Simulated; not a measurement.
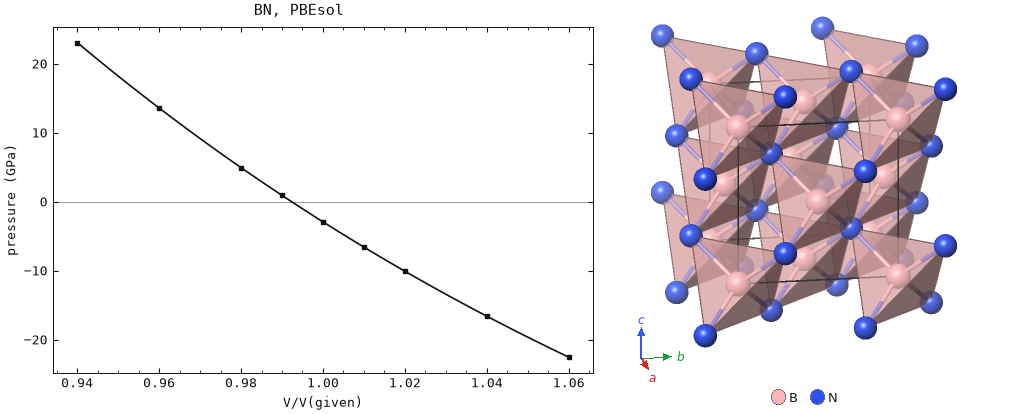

Method: periodic Kohn-Sham DFT of a crystal at fixed atoms, scaled to the stated factor times the given cell; pressure positive in compression. Level: PBEsol.

```csv
setting,value
method,all-electron PAW
relativity,scalar
k mesh,13×13×13
occupations,Fermi–Dirac
smearing width,0.03 eV
nucleus,Gaussian
```

Cell as given: a = 2.556 Å, b = 2.556 Å, c = 2.556 Å, α = 60.00°, β = 60.00°, γ = 60.00°; 2 atoms.

**Figure.** Pressure against V/V(given) for BN, space group F-43m (No. 216). The conventional cell is drawn beside the plot.

V(given) is 5.91 Å³/atom.

The pressure falls from 23.1 GPa at V/V(given) 0.94 to −22.5 GPa at 1.06, and changes sign near 0.99. The volume at zero pressure from a fit of the pressures is 5.86 Å³/atom. The bulk modulus from that fit is 386 GPa.

Input of one of the runs behind the figure:
```
crystal:
  lattice:
    - [0.0, 1.8075, 1.8075]
    - [1.8075, 0.0, 1.8075]
    - [1.8075, 1.8075, 0.0]
  atoms:
    - { symbol: B, position: [0.0, 0.0, 0.0] }
    - { symbol: "N", position: [0.75, 0.75, 0.75] }
kpoints:
  mp_grid: { grid: [13, 13, 13] }
  band_path:
    path:
      - [0.0, 0.0, 0.0]
      - [-0.5, -0.5, 0.0]
      - [-0.375, -0.375, 0.25]
      - [-0.375, 0.0, 0.375]
      - [0.0, 0.0, 0.0]
      - [0.0, 0.0, 0.5]
      - [-0.5, -0.25, 0.25]
      - [-0.5, -0.5, 0.0]
    npoints: 8
scf:
  occupations: { method: fermi_dirac, width: 0.03 }
hamiltonian:
  xc: pbesol
  pseudopotentials: { kind: all_electron, datasets: crystal }
output:
  forces: true
  stress: true
  eigenvalues: true
  efg: { contact_densities: true }
```

Launched with:
```bash
dft run input.yaml --threads 1 --pin off --max-ram 3072MiB --backend cpu --events-out ev --progress --plain --runs-dir out
```

Run times: 9 timed runs behind this (inputs of 2 atoms) took 2.8 to 5.1 s of wall time each (median 2.8 s), on one thread of Intel Xeon 6975P-C (Granite Rapids). The hosts were shared with other jobs. The program was a development build.
